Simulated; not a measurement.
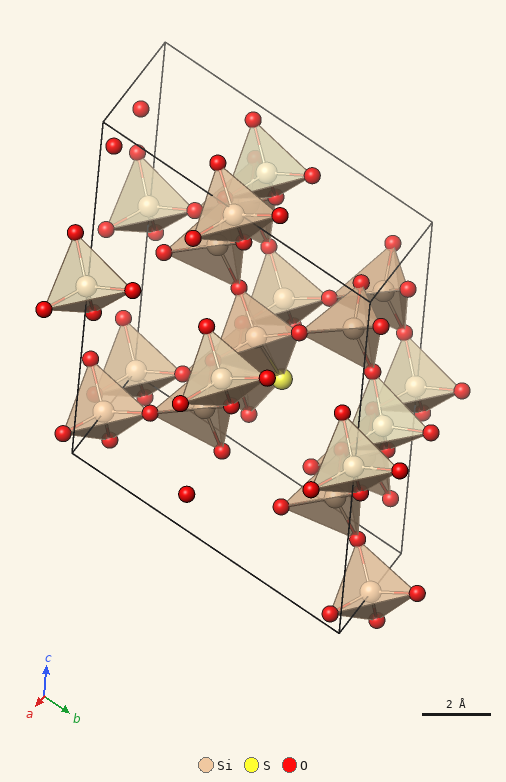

*The input geometry (polyhedral view of the cell of the calculation, seen slightly off an axis; polyhedra are completed across the faces of the cell). An atom can appear more than once, as a periodic image.*

**Si16SO31: single-point calculation (part 1 of 2)**

- system: Si16SO31 (defect cell, 48 atoms in the cell)
- method: DFT PBE, scalar-relativistic, plane waves, PAW, spin-polarised

The structure derives from an entry of the Crystallography Open Database.

### What the program printed
```
Engine: dft, aarch64-unknown-linux-gnu
Pseudopotentials: kind: paw
Pseudopotential: Si, paw, valence charge 4, recommended cutoff 420 eV (normal), Si.paw
Pseudopotential: S, paw, valence charge 6, recommended cutoff 420 eV (normal), S.paw
Pseudopotential: O, paw, valence charge 6, recommended cutoff 420 eV (normal), O.paw
Functional definition: PBE
  parameter kappa = 0.804
  parameter beta = 0.06672455060314922
  exchange = pbe_x(kappa = kappa, mu = beta*pi^2/3)
  correlation = pbe_c(beta = beta)
Crystal: 48 atoms, lattice volume = 675.251 Å³
Basis set: ecut = 420 eV, 13185 PW (Γ), exchange–correlation on 128×128×144 points (8 copies of the dense FFT grid, shifted against one another)
Bands: 177, of which v1, the nominal top of the filled ones, is band 128 counted from 1 (127 counted from 0)
Symmetry: 1 space group operations
Space group: P1 (ITA 1), of the structure as read, at distance tolerance 8.8e-5 Å
Magnetic group: BNS 1.1 (UNI 1), of the structure as read, at distance tolerance 8.8e-5 Å
k-points: 8
Non-local potential: Si, projectors of the file, l = 0: 2, l = 1: 2, l = 2: 2
Non-local potential: S, projectors of the file, l = 0: 2, l = 1: 2, l = 2: 2
Non-local potential: O, projectors of the file, l = 0: 2, l = 1: 2, l = 2: 1
PAW form: soft (Blöchl's): semilocal exchange-correlation on the pseudo side does not see the compensation charge
PAW one-centre angular grid: Si, 110 points (default); XC on 64 Gauss nodes
PAW one-centre angular grid: S, 110 points (default); XC on 64 Gauss nodes
PAW one-centre angular grid: O, 110 points (default); XC on 64 Gauss nodes
Initial density: superposition of atomic densities (chi_scale 0.1, normalization cell, long waves kept (reshape's long-wave potential 0.22 eV rms))
Starting moments: Σ|m| = 1.8 μB on 9 of 48 sites
Initial wavefunctions: pseudopotential atomic-orbital guess
Functional: x = pbe(κ = 0.804, μ = 0.2195149727645171), c = pbe(β = 0.06672455060314922)
SCF iter   1: F=—  HF=-28743.537646 eV  |F-HF|=—  |Δ(HF+E_count)|=         —  Δρ=6.18e-2 (↑5.78e-2 ↓6.18e-2)  dr2=8.82e1  dr2_m=2.15e-1  M=0.000 μB ∫|m|=0.180 μB  β_m=0.30  ethr=3.10e-3  ⟨swp⟩=6.1  Hψ=12901  notcnv=0  defer=251
preconditioner: auto → Resta (q_TF=auto, 2.321 Å⁻¹)  ε∞=2.7  [insulator: Δε(μ)=5.565 eV  Ē_g=17.555 eV  σ=0.050 eV  W_gap=1.00  n_scr=144 (ndim 8)  ℏωp=22.9 eV  f_vac=0.086  D(μ)=0.00/eV (n_scr^D=0)  ε∞_Penn≈2.7]
spin=Collinear: Resta preconditioning applied to the charge; magnetization (m = ρ↑ − ρ↓) channel mixes plain (no charge-response kernel on spin).
SCF iter   2: F=—  HF=-28722.193968 eV  |F-HF|=—  |Δ(HF+E_count)|=    2.13e1  Δρ=2.85e-2 (↑2.63e-2 ↓2.85e-2)  dr2=1.86e1  dr2_m=1.11e-1  M=0.000 μB ∫|m|=0.141 μB  β_m=0.30  ethr=3.10e-3  ⟨swp⟩=3.0  Hψ=5509  notcnv=0  defer=676
SCF iter   3: F=—  HF=-28718.251624 eV  |F-HF|=—  |Δ(HF+E_count)|=    3.94e0  Δρ=1.52e-2 (↑1.52e-2 ↓1.49e-2)  dr2=2.70e0  dr2_m=5.79e-2  M=0.000 μB ∫|m|=0.112 μB  β_m=0.30  ethr=3.10e-3  ⟨swp⟩=2.3  Hψ=5164  notcnv=0  defer=674
SCF iter   4: F=—  HF=-28718.217351 eV  |F-HF|=—  |Δ(HF+E_count)|=   3.43e-2  Δρ=2.97e-3 (↑2.59e-3 ↓2.97e-3)  dr2=8.72e-2  dr2_m=3.00e-2  M=0.000 μB ∫|m|=0.087 μB  β_m=0.30  ethr=1.06e-3  ⟨swp⟩=3.0  Hψ=3902  notcnv=0  defer=674
SCF iter   5: F=—  HF=-28718.250203 eV  |F-HF|=—  |Δ(HF+E_count)|=   3.29e-2  Δρ=2.06e-3 (↑2.06e-3 ↓1.98e-3)  dr2=3.38e-2  dr2_m=1.61e-2  M=0.000 μB ∫|m|=0.070 μB  β_m=0.30  ethr=3.41e-5  ⟨swp⟩=2.5  Hψ=4285  notcnv=0  defer=674
SCF iter   6: F=—  HF=-28718.282392 eV  |F-HF|=—  |Δ(HF+E_count)|=   3.22e-2  Δρ=1.31e-3 (↑1.31e-3 ↓1.19e-3)  dr2=3.62e-3  dr2_m=8.60e-3  M=0.000 μB ∫|m|=0.053 μB  β_m=0.30  ethr=1.32e-5  ⟨swp⟩=2.0  Hψ=3816  notcnv=0  defer=674
SCF iter   7: F=—  HF=-28718.287951 eV  |F-HF|=—  |Δ(HF+E_count)|=   5.56e-3  Δρ=9.36e-4 (↑8.36e-4 ↓9.36e-4)  dr2=7.42e-4  dr2_m=4.66e-3  M=0.000 μB ∫|m|=0.041 μB  β_m=0.30  ethr=1.41e-6  ⟨swp⟩=2.0  Hψ=3708  notcnv=0  defer=674
Mixer restart at iter 7: flushing history
spin-set hold released at iteration 7 (site moments contracting): the magnetisation degrees of freedom join the quasi-Newton model from the next iteration; the mixer history was flushed
SCF iter   8: F=—  HF=-28718.289254 eV  |F-HF|=—  |Δ(HF+E_count)|=   1.30e-3  Δρ=6.77e-4 (↑6.32e-4 ↓6.77e-4)  dr2=3.96e-4  dr2_m=2.55e-3  M=0.000 μB ∫|m|=0.032 μB  β_m=0.65  ethr=2.90e-7  ⟨swp⟩=2.0  Hψ=3708  notcnv=0  defer=674
SCF iter   9: F=—  HF=-28718.291004 eV  |F-HF|=—  |Δ(HF+E_count)|=   1.75e-3  Δρ=5.75e-5 (↑3.06e-5 ↓5.75e-5)  dr2=2.71e-5  dr2_m=7.69e-6  M=0.000 μB ∫|m|=0.004 μB  β_m=0.66  ethr=1.55e-7  ⟨swp⟩=2.0  Hψ=4198  notcnv=0  defer=674
SCF iter  10: F=—  HF=-28718.291762 eV  |F-HF|=—  |Δ(HF+E_count)|=   7.58e-4  Δρ=2.44e-5 (↑2.44e-5 ↓1.44e-5)  dr2=5.17e-6  dr2_m=1.37e-6  M=0.000 μB ∫|m|=0.002 μB  β_m=0.74  ethr=1.06e-8  ⟨swp⟩=2.1  Hψ=4340  notcnv=0  defer=676
SCF iter  11: F=—  HF=-28718.291769 eV  |F-HF|=—  |Δ(HF+E_count)|=   6.89e-6  Δρ=6.32e-6 (↑4.16e-6 ↓6.32e-6)  dr2=6.93e-7  dr2_m=5.56e-8  M=0.000 μB ∫|m|=0.000 μB  β_m=0.77  ethr=2.02e-9  ⟨swp⟩=2.0  Hψ=3734  notcnv=0  defer=676
SCF iter  12: F=—  HF=-28718.291770 eV  |F-HF|=—  |Δ(HF+E_count)|=   6.40e-7  Δρ=2.17e-6 (↑1.87e-6 ↓2.17e-6)  dr2=9.62e-8  dr2_m=1.29e-9  M=0.000 μB ∫|m|=0.000 μB  β_m=0.70  ethr=3.91e-11  ⟨swp⟩=14.2  Hψ=18807  notcnv=0
SCF iter  13: F=—  HF=-28718.291770 eV  |F-HF|=—  |Δ(HF+E_count)|=   1.65e-8  Δρ=7.79e-7 (↑7.79e-7 ↓6.68e-7)  dr2=8.04e-9  dr2_m=1.56e-9  M=0.000 μB ∫|m|=0.000 μB  β_m=0.77  ethr=3.76e-11  ⟨swp⟩=3.8  Hψ=7625  notcnv=0
SCF iter  14: F=-28718.291770 eV  HF=-28718.291770 eV  |F-HF|=7.57e-10  |Δ(HF+E_count)|=   9.38e-9  Δρ=2.57e-7 (↑2.32e-7 ↓2.57e-7)  dr2=9.93e-10  dr2_m=2.08e-10  M=0.000 μB ∫|m|=0.000 μB  ethr=3.14e-12  ⟨swp⟩=3.3  Hψ=6691  notcnv=0
SCF 1 converged in 14 iterations: F = -28718.291770 eV  dr2 = 9.93e-10
  greatest PAW one-centre occupation: 0.864 electrons in one spin orbital (limit 2), on the O atom at site 23 (counted from 0), in its partial waves of l = 0
```

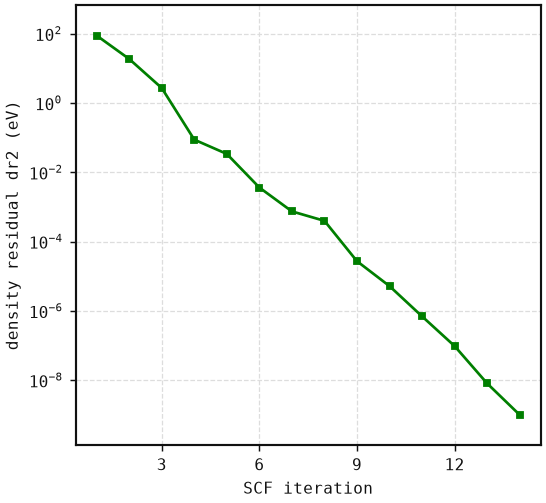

*Convergence of the self-consistent field: density residual dr2 against the SCF iteration.*

The residual falls at every step.

```
WARN: the starting moments were not kept: the SCF closed with an absolute magnetisation of 2.0e-5 μB, where they sum to 1.8 μB in size (9 sites). That is at most 0.1 of that sum. Measured as dr2_m measures the in/out step, that magnetisation stands 4.4e-11 eV from none, at or under the dr2_threshold of 1.0e-7 eV: it is no larger than a step whose dr2_m would equal this threshold. The system may hold no moment; this SCF shows only that its start led to no more than that. To try another start: raise the starting moments (crystal.atoms[].spin, magnetization.per_species, magnetization.initial_magnetization, or on a non-collinear deck that types none of these the spinor_matrix: blocks that start its atoms; where the total moment is fixed, keep their sum and leave initial_magnetization as it is; typed ones take the place of any that the run laid by itself, positive ones on a crystal's lanthanoids without a Hubbard term where scf.initial_density.shell_occupations: [] is typed) or, if the notice of its spin-set hold's release reads "site moments contracting" or "site moments show no strong build", lengthen the hold (scf.mixing.spin_hold: { on: { confirm: 4 } }). Each may lead to a state that holds a moment. A second SCF, from the converged charge density, with the starting moments and any scf.initial_density.shell_occupations laid on it anew, would have followed, and was not run: the deck does not ask for one (magnetization.retry_lost_moments is false, the default). To let it run, set magnetization.retry_lost_moments: true and run the deck again, where that key's refused combinations let it; where memory then withholds it, that run's warning says so.
SCF converged after 14 iterations
Magnetization: 0.0000 μB (128.0000 up, 128.0000 down)
Absolute magnetization: 0.0000 μB (∫|ρ↑−ρ↓|, with the PAW one-centre terms)
Spin contamination: 0.0000 ħ² per cell (⟨S²⟩ above its minimum at these occupations)
Per-site moments (μB) at R_I (Å): [(1.091999054527558e-7, 0.6698226202727421), (1.3305105162820706e-8, 0.6696294618217448), (9.927409270784684e-9, 0.6664890499240899), (1.4416816878052227e-8, 0.6704097012843393), (1.0950674405484705e-7, 0.6695608569950624), (1.1089853033488445e-7, 0.6687310319722358), (1.3589289534445473e-8, 0.6700493896272453), (8.571296089550837e-8, 0.6710387959086199), (8.629760358360663e-8, 0.6710270496272768), (1.534711144061516e-8, 0.670385459135389), (1.0922096578817848e-7, 0.6698122356896469), (1.1029167710430256e-7, 0.6695359451555426), (1.4018544357449927e-8, 0.6700710715198583), (1.1266459249526285e-8, 0.6664905638039825), (1.3024775674855827e-8, 0.6696213119484672), (1.1123694504933111e-7, 0.668744285575705), (1.12813616131832e-7, 0.8649335101841155), (-3.639536307416874e-8, 0.6710201959807237), (7.995938072757243e-8, 0.6687310319722358), (8.850179398118778e-8, 0.6718276239033877), (-3.520076085030195e-8, 0.6710392952177872), (-3.9953523463293166e-8, 0.6664890499240899), (-4.707971345483161e-8, 0.6696213119484672), (8.024615287200356e-8, 0.668744285575705), (-1.4713741313096016e-6, 0.6725014102926893), (-4.6561513547326754e-8, 0.6716804922008215), (-3.582753003222233e-9, 0.6698122356896469), (3.989172705161829e-9, 0.6699376049023641), (1.2386191038540451e-8, 0.6695608569950624), (3.035552764020471e-8, 0.6692698151871448), (-3.7990371392540016e-8, 0.671459856233742), (-1.5143863224520378e-6, 0.6748592261038417), (-1.5329881807525228e-6, 0.6710270496272768), (1.3742667501977934e-8, 0.6705078849493205), (1.001745088371186e-9, 0.6698338832384172), (-1.5334578653573723e-6, 0.6710387959086199), (7.612453626930753e-10, 0.6698799298658881), (-2.2302086940212078e-8, 0.6706198112848613), (-2.3702354164217136e-8, 0.6706375473231271), (1.4048693339092397e-8, 0.6705196416161106), (-1.514731323794792e-6, 0.6749026198497096), (1.876227534760753e-9, 0.6699217834627275), (-1.466476421430375e-6, 0.672512128688461), (1.486509048972602e-8, 0.6695359451555426), (-3.660087743725954e-8, 0.6714396419795998), (-5.660567210302851e-9, 0.6698226202727421), (-4.302197192007929e-8, 0.6716633935280502), (3.4057548347809246e-8, 0.6692914879975663)]
Free energy (F): -28718.291770 eV
Harris-Foulkes:  -28718.291770 eV  (|F-HF|=7.57e-10)
Internal energy: -28718.291770 eV  (E = F + TS)
E sigma→0 (E₀):  -28718.291770 eV
Fermi energy:    5.002087 eV
--- Per-component energies (eV) ---
  E_band       = -1291.053933
  E_kinetic    = 6360.179772
  E_local      = -16967.752953  (includes V_loc(G=0)·N_el)
  E_nonlocal   = 1902.292211
  E_hartree    = 6195.350932
  E_xc         = -3292.064903
  E_vxc        = -3787.248177  (∫ρ·V_xc dr)
  E_paw        = -13737.342433  (= ΣΔE_a)
  E_vpaw       = -1189.305780  (= ΣTr[D̂ρ^β])
  E_aug_tail   = 0.080113  (compensation charges beyond the density's cutoff)
  E_ewald      = -9179.034508
  E_smearing   = -0.000000  (= −TS)
  E_closure    = -0.000000  (closes the sum)
  Σ components = -28718.291770   (vs F -28718.291770, Δ=0.00e0)
--- Forces (eV/Å), atoms counted from 1 ---
  atom   1  Si    -0.00085932    -0.00375241     0.00499073
  atom   2  Si     0.00175809     0.00147967    -0.00342792
  atom   3  Si    -0.00606596    -0.00067183    -0.00553042
  atom   4  Si     0.00159057     0.00147098     0.00326467
  atom   5  Si    -0.00156053     0.00167791    -0.00070601
  atom   6  Si     0.00510302    -0.00077011    -0.00002875
  atom   7  Si    -0.00005641    -0.00071350     0.00165370
  atom   8  Si    -0.00273189     0.00449370    -0.00363654
  atom   9  Si     0.00344543     0.00385996     0.00269574
  atom  10  Si    -0.00061293     0.00162955    -0.00385272
  atom  11  Si     0.00068491    -0.00398725    -0.00501597
  atom  12  Si     0.00137852     0.00093400     0.00013626
  atom  13  Si     0.00049492     0.00016149    -0.00099871
  atom  14  Si     0.00672050     0.00220478     0.00482941
  atom  15  Si    -0.00264932     0.00095287     0.00343003
  atom  16  Si    -0.00551554    -0.00061838     0.00152884
  atom  17  S     -0.00025212    -0.01227963     0.00148335
  atom  18  O     -0.00006323    -0.00225798     0.00129689
  atom  19  O     -0.00108209     0.00216655     0.00114844
  atom  20  O      0.00008953     0.00267359     0.00109221
  atom  21  O      0.00060100    -0.00170646    -0.00200186
  atom  22  O     -0.00009919     0.00006634    -0.00045697
  atom  23  O      0.00039157     0.00068066    -0.00000712
  atom  24  O      0.00161847     0.00201802    -0.00132476
  atom  25  O      0.00313638    -0.00400161     0.00076831
  atom  26  O      0.00059645    -0.00244947    -0.00026484
  atom  27  O      0.00216618     0.00324458     0.00278089
  atom  28  O     -0.00067161    -0.00080233     0.00035908
  atom  29  O     -0.00042038    -0.00127509    -0.00002987
  atom  30  O     -0.00412844    -0.00012626    -0.00297920
  atom  31  O     -0.00116030    -0.00048086    -0.00055893
  atom  32  O      0.00678299     0.00189457     0.00624807
  atom  33  O     -0.00174519    -0.00144611    -0.00034802
  atom  34  O     -0.00099518     0.00150920     0.00046132
  atom  35  O     -0.00251089     0.00101623    -0.00154460
  atom  36  O      0.00043191    -0.00062568    -0.00129151
  atom  37  O      0.00239862     0.00065136     0.00271892
  atom  38  O     -0.00222490     0.00095747    -0.00041613
  atom  39  O      0.00233108     0.00149308     0.00066901
  atom  40  O      0.00068230     0.00102346    -0.00039913
  atom  41  O     -0.00635143     0.00261528    -0.00625862
  atom  42  O      0.00080291    -0.00081460    -0.00039464
  atom  43  O     -0.00290400    -0.00430504     0.00072379
  atom  44  O     -0.00034439     0.00037046    -0.00104876
  atom  45  O      0.00126277    -0.00115785     0.00060645
  atom  46  O     -0.00173133     0.00406906    -0.00243727
  atom  47  O     -0.00108212    -0.00177398     0.00022848
  atom  48  O      0.00335084     0.00068575     0.00184529
  max |Σ_I F_I| component: 1.58e-5 eV/Å
--- Band table (eV; the first three rows and the last of 16) ---
  k-point 0 ↑: bands = ["-17.6667", "-17.2389", "-17.2320", "-17.2147", "-17.1346", "-16.7726", "-16.7722", "-16.7515", "-16.7354", "-16.7294", "-16.5577", "-16.2531", "-16.2484", "-16.2441", "-16.0824", "-15.6583", "-15.6542", "-15.6473", "-15.6394", "-15.6361", "-15.6276", "-15.6200", "-15.6194", "-15.6078", "-15.6018", "-15.5991", "-15.5983", "-15.5875", "-15.5772", "-15.5689", "-15.5584", "-9.2336", "-7.3092", "-6.5062", "-6.4334", "-6.4244", "-6.2427", "-5.5817", "-5.5765", "-5.5356",
      "-5.4461", "-5.3099", "-5.2098", "-4.3605", "-4.3469", "-4.3278", "-4.2441", "-3.8380", "-3.8218", "-3.5896", "-3.5782", "-3.5748", "-3.5392", "-3.4700", "-3.4109", "-3.3892", "-3.3332", "-3.3131", "-3.2618", "-3.2163", "-3.1565", "-3.1250", "-3.1112", "-2.2390", "-1.3757", "-1.3473", "-1.3409", "-1.3375", "-1.3033", "-1.2641", "-1.2219", "-1.1833", "-1.1061", "-0.9555", "-0.9423", "-0.8966", "-0.8828", "-0.8628", "-0.8123", "-0.6297",
      "-0.6228", "-0.6063", "-0.5674", "-0.5463", "-0.5237", "-0.5074", "-0.4364", "-0.4168", "-0.4079", "-0.3513", "-0.1830", "-0.1437", "-0.0855", "-0.0831", "-0.0129", "-0.0083", "0.0365", "0.0829", "0.1003", "0.1274", "0.1513", "0.2655", "0.3303", "0.4503", "0.5982", "0.6404", "0.6472", "0.6588", "0.7108", "0.7868", "0.8320", "0.8774", "0.9299", "1.0595", "1.0787", "1.0889", "1.1247", "1.1296", "1.1329", "1.1789",
      "1.1824", "1.2229", "1.2543", "1.3177", "1.3224", "1.3839", "1.6854", "2.6011", "7.4030", "9.1656", "9.2690", "9.3277", "9.6153", "9.6852", "9.7890", "9.8698", "10.2740", "10.4220", "10.5565", "10.5767", "10.6393", "10.7276", "10.7795", "10.7830", "10.9120", "10.9186", "10.9758", "10.9952", "11.2605", "11.2663", "11.3676", "11.4118", "11.4444", "11.5089", "11.5519", "11.5829", "11.6547", "11.6895", "11.8983", "12.0136",
      "12.0835", "12.3648", "12.4697", "12.4711", "12.5320", "12.5774", "12.6591", "12.6708", "12.7177", "12.8091", "12.8133", "12.8715", "12.9288", "12.9733", "13.0436", "13.0534", "13.2458"]
```

Time and hardware: the run behind this (48 atoms in its input) needed 5.3 min of wall time on 4 threads of Arm Neoverse N1, with a peak memory of 3.3 GiB. The command was `dft run input.yaml --threads 4 --pin off --max-ram 10240MiB --backend cpu --events-out ev --progress --plain --runs-dir out`. The host was shared, and the program was a development build.
